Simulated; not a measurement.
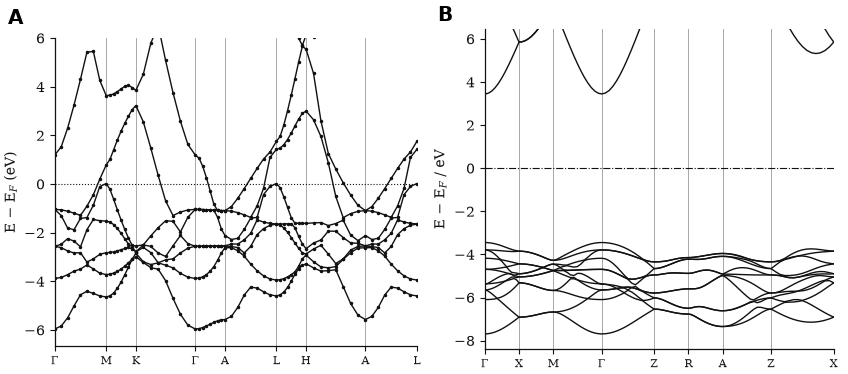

Two computed band structures (energies from the Fermi level, put mid-gap where there is a gap).

Match each plot to its system.
1. LiPd, space group P-6m2 (No. 187), 2 atoms in the cell; PBEsol, the program
2. MgF2, space group P4_2/mnm (No. 136), 6 atoms in the cell; LDA, the program

A is 1 (LiPd: metal, path Γ–M–K–Γ–A–L–H–A–L); B is 2 (MgF2: gap 6.9 eV, path Γ–X–M–Γ–Z–R–A–Z–X).

Of two timed runs behind this, the shorter needed 16 s of wall time and the longer 24 s, on 1 to 2 threads of Arm Neoverse V1 or Arm Neoverse V2. Shared hosts; development build.
